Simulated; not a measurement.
# Te: geometry relaxation

System: Te (P3₁21, 3 atoms in the cell).
Method: DFT, PBE, dispersion d3bj, plane waves, PAW, no spin polarisation.

The structure derives from an entry of the Crystallography Open Database. Figures and captions count atoms from 1; the log counts them from 0 in places.

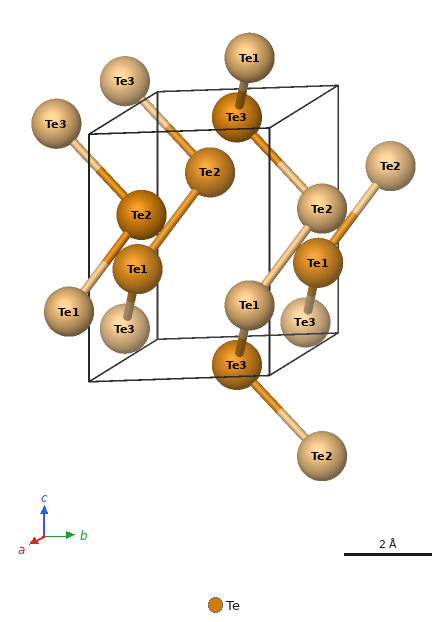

Figure 1. The structure as given in the input (ball-and-stick view of the cell of the calculation, seen slightly off an axis; neighbours outside the cell are drawn fainter; atoms are numbered from 1 in the order of the input). An atom can appear more than once, as a periodic image. Near neighbours in the periodic cell (some may lie outside the picture): Te has 2 Te at 2.89 Å.

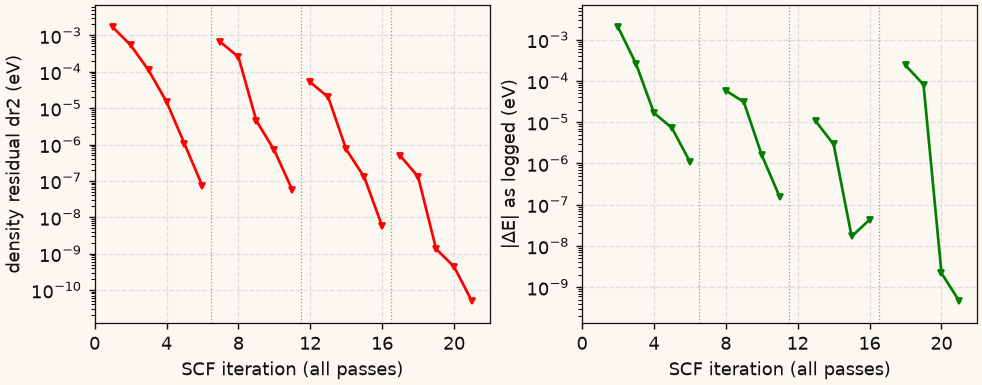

Figure 2. Convergence of the self-consistent field: density residual dr2 and size of the energy change against the SCF iteration. The dotted lines part the SCF passes of the relaxation: geometry steps, rejected trials and re-solves on a re-selected basis. The passes take 6, 5, 5 and 5 iterations.

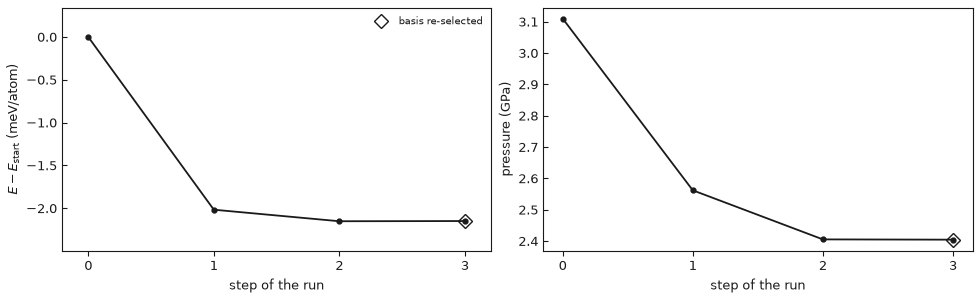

Figure 3. Progress of the relaxation, step by step (the first geometry is step 0 here and step 1 in the log).

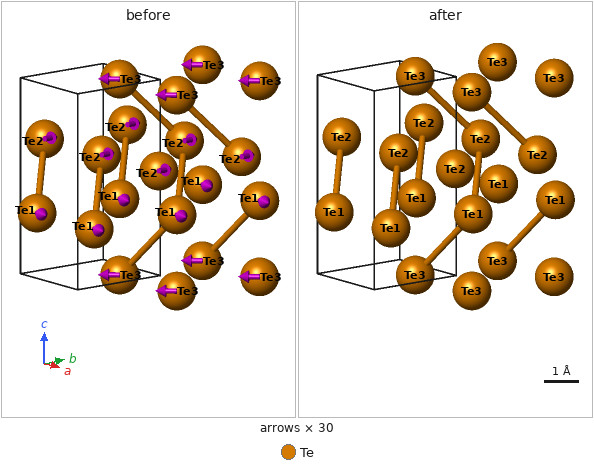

Figure 4. Before (left) and after (right) the relaxation, at one scale (ball-and-stick view of the cell of the calculation, repeated 2 × 2 × 1, seen slightly off an axis). The pink arrows give the displacements (without the part carried along by the change of the cell), magnified 30 times. After 2 geometry steps the energy has fallen by 2.2 meV per atom. The largest force component goes from 0.1 to 0.0025 eV/Å. The pressure goes from 3.11 to 2.40 GPa. The largest moves relative to the cell, 0.022 Å, are those of Te1, Te2 and Te3. The drawn cell changes at constant volume: a = b 4.209 → 4.178 Å (−0.7 %), c 5.905 → 5.990 Å (+1.4 %). Among the contacts that change: Te1–Te2 2.894 → 2.930 Å. The space group stays P3_121 (No. 152). A last SCF at the same geometry on a re-selected plane-wave basis shifts the energy by +0.0 meV per atom. (Atoms are counted from 1 in the order of the input.)

The input and output of the run follow.

Input:
```yaml
crystal:
  lattice:
    - [4.2085241903, 0.0, 0.0]
    - [-2.1042620951, 3.6446888613, 0.0]
    - [0.0, 0.0, 5.9046215515]
  atoms:
    - { symbol: Te, position: [0.2910966011, 0.0, 0.3333333333] }
    - { symbol: Te, position: [0.0, 0.2910966011, 0.6666666667] }
    - { symbol: Te, position: [0.7089033989, 0.7089033989, 0.0] }
basis:
  ecutwfc: 420
kpoints:
  mp_grid: { grid: [6, 6, 4] }
hamiltonian:
  xc: pbe
  dispersion: d3bj
scf:
  occupations: { method: fermi_dirac, width: 0.15 }
output:
  forces: true
  stress: true
  eigenvalues: true
  write_density: true
  write_potential: true
  elf: true
  volumetric_format: npy
relax:
  adjacent_minimum: "off"
  f_tol: 0.01
  max_steps: 30
  cell: { stress_tol: 0.1, fix: [volume] }
```

Run as:
```bash
dft run input.yaml --threads 1 --pin off --max-ram 2560MiB --backend cpu --events-out ev --progress --plain --runs-dir out
```

Log:
```
band count auto-derived: 30 (N_el = 48.0; filled up to band 24; 29 by the electrons, moments and atoms)
Engine: dft, x86_64-unknown-linux-gnu
Pseudopotentials: kind: paw
Pseudopotential: Te, paw, valence charge 16, recommended cutoff 420 eV (normal), Te.paw
Functional definition: PBE
  parameter kappa = 0.804
  parameter beta = 0.06672455060314922
  exchange = pbe_x(kappa = kappa, mu = beta*pi^2/3)
  correlation = pbe_c(beta = beta)
Crystal: 3 atoms, lattice volume = 90.570 Å³
Basis set: ecut = 420 eV, 1705 PW (Γ), exchange–correlation on 60×60×80 points (8 copies of the dense FFT grid, shifted against one another)
Bands: 30, of which v1, the nominal top of the filled ones, is band 24 counted from 1 (23 counted from 0)
Symmetry: 6 space group operations
Space group: P3121 (ITA 152), of the structure as read, at distance tolerance 4.5e-5 Å
k-points: 24 of 144 (time reversal used)
Non-local potential: Te, projectors of the file, l = 0: 2, l = 1: 2, l = 2: 2, l = 3: 2
PAW form: soft (Blöchl's): semilocal exchange-correlation on the pseudo side does not see the compensation charge
PAW one-centre angular grid: Te, 590 points (default); XC on 64 Gauss nodes
Initial density: superposition of atomic densities (neutral atoms: chi_scale 0, normalization atom), corrected by the library's trained network
Initial wavefunctions: pseudopotential atomic-orbital guess
Functional: x = pbe(κ = 0.804, μ = 0.2195149727645171), c = pbe(β = 0.06672455060314922)
SCF iter   1: F=—  HF=-20941.146510 eV  |F-HF|=—  |Δ(HF+E_count)|=         —  Δρ=1.60e-3  dr2=1.70e-3  ethr=1.77e-3  ⟨swp⟩=7.3  Hψ=3338  notcnv=0
preconditioner: auto → Kerker (q_TF=auto, 2.454 Å⁻¹)  [metal: Δε(μ)=0.402 eV  Ē_g=9.579 eV  σ=0.150 eV  W_gap=0.45  n_scr=22 (ndim 8)  ℏωp=16.6 eV  f_vac=0.008  D(μ)=0.60/eV (n_scr^D=2)]
SCF iter   2: F=—  HF=-20941.144491 eV  |F-HF|=—  |Δ(HF+E_count)|=   2.02e-3  Δρ=9.37e-4  dr2=5.43e-4  ethr=3.55e-6  ⟨swp⟩=2.2  Hψ=1494  notcnv=0
SCF iter   3: F=—  HF=-20941.144753 eV  |F-HF|=—  |Δ(HF+E_count)|=   2.62e-4  Δρ=3.42e-4  dr2=1.11e-4  ethr=1.13e-6  ⟨swp⟩=2.9  Hψ=1332  notcnv=0
SCF iter   4: F=—  HF=-20941.144769 eV  |F-HF|=—  |Δ(HF+E_count)|=   1.68e-5  Δρ=1.11e-4  dr2=1.50e-5  ethr=2.31e-7  ⟨swp⟩=2.0  Hψ=937  notcnv=0
SCF iter   5: F=—  HF=-20941.144777 eV  |F-HF|=—  |Δ(HF+E_count)|=   7.24e-6  Δρ=2.85e-5  dr2=1.05e-6  ethr=3.13e-8  ⟨swp⟩=2.0  Hψ=1300  notcnv=0
SCF iter   6: F=-20941.144778 eV  HF=-20941.144778 eV  |F-HF|=2.52e-8  |Δ(HF+E_count)|=   1.10e-6  Δρ=9.42e-6  dr2=7.16e-8  ethr=2.08e-10  ⟨swp⟩=9.5  Hψ=5251  notcnv=0
SCF 1 converged in 6 iterations: F = -20941.144778 eV  dr2 = 7.16e-8
  greatest PAW one-centre occupation: 0.998 electrons in one spin orbital (limit 2), on the Te atom at site 2 (counted from 0), in its partial waves of l = 2
relax step   1: F+E_penalty+E_count = -20941.14477775 eV  Δ(F+E_penalty+E_count) = +0.000e0 eV  max|allowed force component| = 1.033e-1 eV/Å  Δτ_max = 0.0000 Å  P = +3.110 GPa  Ω = 90.570 Å³  fix = [volume]  reactions: volume +3.110 GPa  (6 SCF iters, dr2 threshold 1.00e-7 eV, accepted)
Basis set: ecut = 420 eV, 1717 PW (Γ), exchange–correlation on 60×60×80 points (8 copies of the dense FFT grid, shifted against one another)
Initial density: handed on by an earlier stage of this run
Initial wavefunctions: those handed on with the density
iter 1 solved again at ethr=1.33e-6 eV; its pass at ethr=3.10e-3 eV (dr2=6.39e-4 eV) is discarded
SCF iter   1: F=—  HF=-20941.150914 eV  |F-HF|=—  |Δ(HF+E_count)|=         —  Δρ=9.90e-4  dr2=6.57e-4  ethr=1.33e-6  ⟨swp⟩=2.2  Hψ=4346  notcnv=0
preconditioner: auto → Kerker (q_TF=auto, 2.454 Å⁻¹)  [metal: Δε(μ)=0.051 eV  Ē_g=9.548 eV  σ=0.150 eV  W_gap=0.09  n_scr=22 (ndim 8)  ℏωp=16.6 eV  f_vac=0.006  D(μ)=0.72/eV (n_scr^D=2)]
SCF iter   2: F=—  HF=-20941.150855 eV  |F-HF|=—  |Δ(HF+E_count)|=   5.83e-5  Δρ=6.08e-4  dr2=2.57e-4  ethr=1.33e-6  ⟨swp⟩=1.0  Hψ=720  notcnv=0
SCF iter   3: F=—  HF=-20941.150825 eV  |F-HF|=—  |Δ(HF+E_count)|=   3.09e-5  Δρ=6.08e-5  dr2=4.50e-6  ethr=5.36e-7  ⟨swp⟩=2.0  Hψ=937  notcnv=0
SCF iter   4: F=—  HF=-20941.150826 eV  |F-HF|=—  |Δ(HF+E_count)|=   1.59e-6  Δρ=2.16e-5  dr2=6.89e-7  ethr=9.37e-9  ⟨swp⟩=2.8  Hψ=1324  notcnv=0
SCF iter   5: F=-20941.150826 eV  HF=-20941.150826 eV  |F-HF|=7.42e-9  |Δ(HF+E_count)|=   1.53e-7  Δρ=7.43e-6  dr2=5.61e-8  ethr=6.25e-10  ⟨swp⟩=11.7  Hψ=5176  notcnv=0
SCF 2 converged in 5 iterations: F = -20941.150826 eV  dr2 = 5.61e-8
relax step   2: F+E_penalty+E_count = -20941.15082627 eV  Δ(F+E_penalty+E_count) = -6.049e-3 eV  max|allowed force component| = 1.861e-2 eV/Å  Δτ_max = 0.0183 Å  P = +2.562 GPa  Ω = 90.570 Å³  fix = [volume]  reactions: volume +2.562 GPa  (5 SCF iters, dr2 threshold 3.00e-7 eV, accepted)
Basis set: ecut = 420 eV, 1743 PW (Γ), exchange–correlation on 60×60×80 points (8 copies of the dense FFT grid, shifted against one another)
iter 1 solved again at ethr=1.39e-7 eV; its pass at ethr=3.10e-3 eV (dr2=6.69e-5 eV) is discarded
SCF iter   1: F=—  HF=-20941.151243 eV  |F-HF|=—  |Δ(HF+E_count)|=         —  Δρ=2.64e-4  dr2=5.16e-5  ethr=1.39e-7  ⟨swp⟩=3.0  Hψ=4080  notcnv=0
preconditioner: auto → Kerker (q_TF=auto, 2.454 Å⁻¹)  [metal: Δε(μ)=0.064 eV  Ē_g=9.543 eV  σ=0.150 eV  W_gap=0.11  n_scr=22 (ndim 8)  ℏωp=16.6 eV  f_vac=0.006  D(μ)=0.75/eV (n_scr^D=2)]
SCF iter   2: F=—  HF=-20941.151232 eV  |F-HF|=—  |Δ(HF+E_count)|=   1.06e-5  Δρ=1.61e-4  dr2=2.00e-5  ethr=1.07e-7  ⟨swp⟩=1.0  Hψ=720  notcnv=0
SCF iter   3: F=—  HF=-20941.151229 eV  |F-HF|=—  |Δ(HF+E_count)|=   2.89e-6  Δρ=2.17e-5  dr2=7.31e-7  ethr=4.17e-8  ⟨swp⟩=2.2  Hψ=912  notcnv=0
SCF iter   4: F=—  HF=-20941.151230 eV  |F-HF|=—  |Δ(HF+E_count)|=   1.69e-8  Δρ=9.31e-6  dr2=1.28e-7  ethr=1.52e-9  ⟨swp⟩=2.4  Hψ=1120  notcnv=0
SCF iter   5: F=-20941.151230 eV  HF=-20941.151230 eV  |F-HF|=7.01e-9  |Δ(HF+E_count)|=   4.31e-8  Δρ=2.17e-6  dr2=5.67e-9  ethr=1.12e-10  ⟨swp⟩=10.2  Hψ=4785  notcnv=0
SCF 3 converged in 5 iterations: F = -20941.151230 eV  dr2 = 5.67e-9
  greatest PAW one-centre occupation: 0.998 electrons in one spin orbital (limit 2), on the Te atom at site 1 (counted from 0), in its partial waves of l = 2
relax step   3: F+E_penalty+E_count = -20941.15122955 eV  Δ(F+E_penalty+E_count) = -4.033e-4 eV  max|allowed force component| = 2.480e-3 eV/Å  Δτ_max = 0.0038 Å  P = +2.406 GPa  Ω = 90.570 Å³  energy of the carried Pulay correction = -2.772e-18 eV  fix = [volume]  reactions: volume +2.406 GPa  (5 SCF iters, dr2 threshold 5.40e-8 eV, accepted)
Basis set: ecut = 420 eV, 1743 PW (Γ), exchange–correlation on 60×60×90 points (8 copies of the dense FFT grid, shifted against one another)
Initial wavefunctions: pseudopotential atomic-orbital guess (no wavefunctions were taken with the density)
iter 1 solved again at ethr=1.35e-7 eV; its pass at ethr=3.10e-3 eV (dr2=6.48e-5 eV) is discarded
SCF iter   1: F=—  HF=-20941.150903 eV  |F-HF|=—  |Δ(HF+E_count)|=         —  Δρ=1.59e-4  dr2=4.93e-7  ethr=1.35e-7  ⟨swp⟩=3.2  Hψ=5079  notcnv=0
preconditioner: auto → Kerker (q_TF=auto, 2.454 Å⁻¹)  [metal: Δε(μ)=0.063 eV  Ē_g=9.543 eV  σ=0.150 eV  W_gap=0.10  n_scr=22 (ndim 8)  ℏωp=16.6 eV  f_vac=0.006  D(μ)=0.75/eV (n_scr^D=2)]
SCF iter   2: F=—  HF=-20941.151142 eV  |F-HF|=—  |Δ(HF+E_count)|=   2.38e-4  Δρ=8.07e-5  dr2=1.30e-7  ethr=1.03e-9  ⟨swp⟩=2.1  Hψ=1224  notcnv=0
SCF iter   3: F=—  HF=-20941.151223 eV  |F-HF|=—  |Δ(HF+E_count)|=   8.15e-5  Δρ=1.04e-6  dr2=1.34e-9  ethr=2.70e-10  ⟨swp⟩=1.9  Hψ=776  notcnv=0
SCF iter   4: F=—  HF=-20941.151223 eV  |F-HF|=—  |Δ(HF+E_count)|=   2.18e-9  Δρ=5.25e-7  dr2=4.36e-10  ethr=1.00e-12  ⟨swp⟩=9.7  Hψ=4315  notcnv=0
SCF iter   5: F=-20941.151223 eV  HF=-20941.151223 eV  |F-HF|=4.00e-11  |Δ(HF+E_count)|=  4.51e-10  Δρ=1.98e-7  dr2=4.85e-11  ethr=1.00e-12  ⟨swp⟩=5.0  Hψ=3326  notcnv=0
SCF 4 converged in 5 iterations: F = -20941.151223 eV  dr2 = 4.85e-11
relax step   4: F+E_penalty+E_count = -20941.15122329 eV  Δ(F+E_penalty+E_count) = +6.262e-6 eV  max|allowed force component| = 2.452e-3 eV/Å  Δτ_max = 0.0000 Å  P = +2.405 GPa  Ω = 90.570 Å³  fix = [volume]  reactions: volume +2.405 GPa  stress off target by 1.61e-2 GPa on what of the cell is left free  SCF on the basis re-selected at this cell (its energy is not comparable with the rows above)  (5 SCF iters)
basis re-selected at this cell: Δ(F+E_penalty+E_count) = +6.262e-6 eV, ΔP = -0.001 GPa vs the last step (what re-selecting the basis moved, of the pressure what is left beyond the Pulay correction that the steps carried, after the strain that the cell walked since its last selection, with what the two solves' SCF thresholds leave and, on support functions, any second-order correction that the steps lacked; it is no measure of the basis error at this ecutwfc). The dense FFT grid was sized anew with the basis: this SCF ran on 30×30×45 points, the steps before it on 30×30×40, so part of this shift can come from that change (see relax.cell in the input reference). This SCF's stress stands 1.61e-2 GPa from its target on what of the cell is left free (relax.cell.stress_tol is 1.00e-1 GPa) and its largest allowed force component is 2.45e-3 eV/Å (relax.f_tol is 1.00e-2 eV/Å): within both
SCF converged after 5 iterations
Free energy (F): -20941.151223 eV
Harris-Foulkes:  -20941.151223 eV  (|F-HF|=4.00e-11)
Internal energy: -20941.084935 eV  (E = F + TS)
E sigma→0 (E₀):  -20941.118079 eV
Entropy (-TS):   -0.066289 eV (-22.096 meV/atom)
Fermi energy:    10.633341 eV
--- Per-component energies (eV) ---
  E_band       = -720.022397
  E_kinetic    = 543.097572
  E_local      = -3432.790666  (includes V_loc(G=0)·N_el)
  E_nonlocal   = -931.292373
  E_hartree    = 2276.159480
  E_xc         = -373.921008
  E_vxc        = -313.709188  (∫ρ·V_xc dr)
  E_paw        = -13985.689537  (= ΣΔE_a)
  E_vpaw       = -1137.646284  (= ΣTr[D̂ρ^β])
  E_aug_tail   = -0.000562  (compensation charges beyond the density's cutoff)
  E_ewald      = -5035.186978
  E_disp       = -1.460863  (pairwise vdW)
  E_smearing   = -0.066289  (= −TS)
  E_closure    = -0.000000  (closes the sum)
  Σ components = -20941.151223   (vs F -20941.151223, Δ=0.00e0)
--- Forces (eV/Å), atoms counted from 1 ---
  atom   1  Te     0.00245201    -0.00000000    -0.00000000
  atom   2  Te    -0.00122601     0.00212350     0.00000000
  atom   3  Te    -0.00122601    -0.00212350     0.00000000
  max |Σ_I F_I| component: 7.81e-18 eV/Å
--- Stress (GPa, compression-positive) ---
        2.396625       0.000000      -0.000000
        0.000000       2.396625       0.000000
       -0.000000       0.000000       2.420809
  P = ⅓ Tr σ = 2.4047 GPa (24.047 kbar)
--- Band table (eV; the first three rows and the last of 24) ---
  k-point 0: bands = ["-26.9234", "-26.9234", "-26.8848", "-26.8848", "-26.8803", "-26.8208", "-26.7935", "-26.7935", "-26.7905", "-26.7640", "-26.7529", "-26.7529", "-26.7329", "-26.7305", "-26.7305", "-3.6103", "-0.0952", "-0.0952", "7.8935", "8.2325", "8.2325", "8.8422", "8.8422", "9.3117", "11.7481", "11.7481", "12.5699", "15.4245", "15.4245", "16.8404"]
  k-point 1: bands = ["-26.9326", "-26.9071", "-26.8918", "-26.8825", "-26.8744", "-26.8336", "-26.7951", "-26.7916", "-26.7904", "-26.7623", "-26.7546", "-26.7535", "-26.7406", "-26.7269", "-26.7214", "-3.3776", "-1.5695", "1.5290", "7.0918", "7.9333", "8.1902", "9.1430", "9.5112", "9.6366", "11.2571", "11.2909", "11.9916", "14.4479", "16.0728", "16.2223"]
  k-point 2: bands = ["-26.9352", "-26.8944", "-26.8908", "-26.8908", "-26.8573", "-26.8573", "-26.7940", "-26.7940", "-26.7889", "-26.7584", "-26.7584", "-26.7544", "-26.7447", "-26.7199", "-26.7199", "-2.6877", "-2.6877", "2.4815", "6.2263", "8.0336", "8.0336", "9.5347", "9.9944", "9.9944", "10.7814", "11.0577", "11.0577", "14.1105", "15.7427", "15.7427"]
  k-point 23: bands = ["-26.9330", "-26.8886", "-26.8886", "-26.8853", "-26.8520", "-26.8520", "-26.7970", "-26.7970", "-26.7820", "-26.7643", "-26.7540", "-26.7540", "-26.7465", "-26.7465", "-26.7105", "-1.1292", "-1.1292", "-0.2117", "4.8698", "4.8698", "4.8856", "9.8462", "10.5781", "10.6416", "10.6416", "11.2797", "11.2797", "16.9280", "17.0583", "17.0583"]
--- Relaxed structure (3 steps of the walk, 3 accepted, 1 SCFs on fresh bases) ---
  F+E_penalty+E_count = -20941.15122329 eV   max|allowed force component| = 2.452e-3 eV/Å   (the final SCF, on the basis selected at the relaxed cell)
  cell:  # Å, volume = 90.5696 Å³
    - [4.178495053224971, -2.8661675299715846e-11, -1.464067661743177e-18]
    - [-2.0892475265876644, 3.6186828656947663, 9.894388779396486e-19]
    - [-2.0541085371983795e-18, 4.1701210893059567e-19, 5.989794714388136]
  atoms:
    - { symbol: Te, position: [0.2963355463617906, 5.338771377650179e-19, 0.33333333333333337] }
    - { symbol: Te, position: [2.893141287736147e-19, 0.2963355463617907, 0.6666666666666667] }
    - { symbol: Te, position: [0.7036644536382095, 0.7036644536382094, 5.536299624978945e-21] }
```

Trajectory as extended XYZ (Å, eV, eV/Å), 4 frames, from step=1 to step=4:
```
3
Lattice="4.2085 0.0000 0.0000 -2.1043 3.6447 0.0000 0.0000 0.0000 5.9046" Properties=species:S:1:pos:R:3:forces:R:3 step=1 energy=-20941.14478 pressure_GPa=3.11
Te    1.2251    0.0000    1.9682    0.1033   0.0000   0.0000
Te   -0.6125    1.0610    3.9364   -0.0516   0.0894   0.0000
Te    1.4917    2.5837    0.0000   -0.0516  -0.0894   0.0000
3
Lattice="4.1872 0.0000 0.0000 -2.0936 3.6262 0.0000 0.0000 0.0000 5.9649" Properties=species:S:1:pos:R:3:forces:R:3 step=2 energy=-20941.15083 pressure_GPa=2.56
Te    1.2371    0.0000    1.9883    0.0186   0.0000   0.0000
Te   -0.6185    1.0713    3.9766   -0.0093   0.0161   0.0000
Te    1.4751    2.5549    0.0000   -0.0093  -0.0161   0.0000
3
Lattice="4.1785 0.0000 0.0000 -2.0892 3.6187 0.0000 0.0000 0.0000 5.9898" Properties=species:S:1:pos:R:3:forces:R:3 step=3 energy=-20941.15123 pressure_GPa=2.41
Te    1.2382    0.0000    1.9966    0.0025   0.0000   0.0000
Te   -0.6191    1.0723    3.9932   -0.0012   0.0021   0.0000
Te    1.4701    2.5463    0.0000   -0.0012  -0.0021   0.0000
3
Lattice="4.1785 0.0000 0.0000 -2.0892 3.6187 0.0000 0.0000 0.0000 5.9898" Properties=species:S:1:pos:R:3:forces:R:3 step=4 energy=-20941.15122 pressure_GPa=2.40
Te    1.2382    0.0000    1.9966    0.0025   0.0000   0.0000
Te   -0.6191    1.0723    3.9932   -0.0012   0.0021   0.0000
Te    1.4701    2.5463    0.0000   -0.0012  -0.0021   0.0000
```

Key numbers:

| quantity | value |
| --- | --- |
| outcome | converged |
| space group (tolerance 0.01 Å) | P3₁21 (152) |
| electrons treated | 48 |
| free energy | −20941.1512 eV |
| Fermi energy | 10.633 eV |
| gap on the k-point mesh | none (metallic) |
| pressure | 2.40 GPa |
| final volume | 90.57 Å³ |
| largest force (length of the vector) at the end | 0.002 eV/Å |
| final cell | a = 4.178 Å, b = 4.178 Å, c = 5.990 Å, α = 90.00°, β = 90.00°, γ = 120.00° |
| hardware | 1 thread of Intel Xeon (Sapphire Rapids), 64 GiB of memory available, shared host |
| wall time | 16 s |
| peak memory | 0.4 GiB |

Remarks:

Settings noted for this run: volume x 0.94, shape and atoms relaxed. These settings are looser than, or depart from, a standard set-up, so the numbers are not reference values for this system. Results are sensitive to the k-point mesh.
